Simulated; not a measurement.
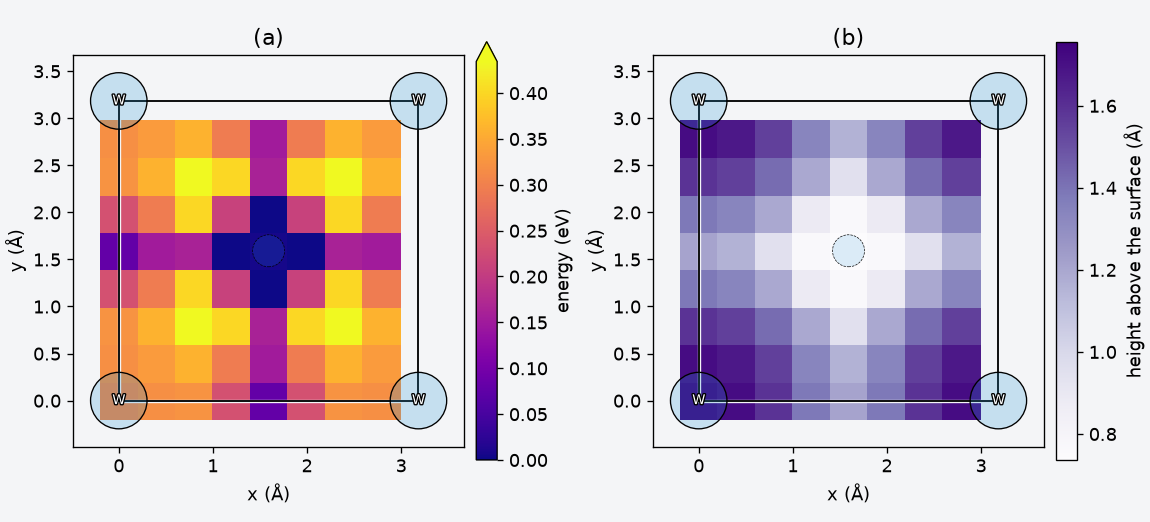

O on a W(100) slab cut from the Im-3m phase, its upper half relaxed before the scan (16 atoms of substrate and one adsorbate in a 2 × 2 cell). 
- O is moved over the surface cell; relaxed at each place: the height of the adsorbate's atoms; substrate rigid; the origin of the map has the adsorbate above W13.
- Places are given modulo a cell vector. The map is drawn in real space over the plane of the surface.
- The scan uses an 8 × 8 grid; 15 points were computed and 49 follow by symmetry.
- Places are given in fractions of the 1 × 1 surface cell.
- Energies are in eV, from the lowest grid point.
- The runs have no spin polarisation; a magnetic state may lie lower.
- Theory: DFT PBE, scalar-relativistic, plane waves, PAW. Settings: cutoff 420 eV, k-mesh 4×4×1, gaussian smearing 0.1 eV, no spin polarisation.

Panel (a) is the energy; panel (b) is the computed height above the surface, in Å.

Drawn: one coloured cell a grid point, labelled circles for the atoms of the top layer and small ones for the second layer, the outline of one cell of the plane, one colour for all values above the top of the scale.

How does the height above the surface vary over the map, and what is it at the lowest grid point?

Answer. It runs from 0.74 Å at a fourfold hollow over a second-layer W atom, (4/8, 4/8) of the cell vectors to 1.76 Å at the top site over a surface W atom, (0/8, 0/8) of the cell vectors. At the lowest grid point, (3/8, 4/8) of the cell vectors [nearest 3 W at 2.15 Å], it is 0.77 Å.

PAW datasets: the set soft_1.

Time and hardware: the run behind this (17 atoms in its input) needed 25 min of wall time on 8 threads of Arm Neoverse N1. Command: `dft run input.yaml --threads 8 --pin off --max-ram 22528MiB --backend cpu --events-out ev --progress --plain --runs-dir out`. The host was shared, so the time is rough. The program was a development build.
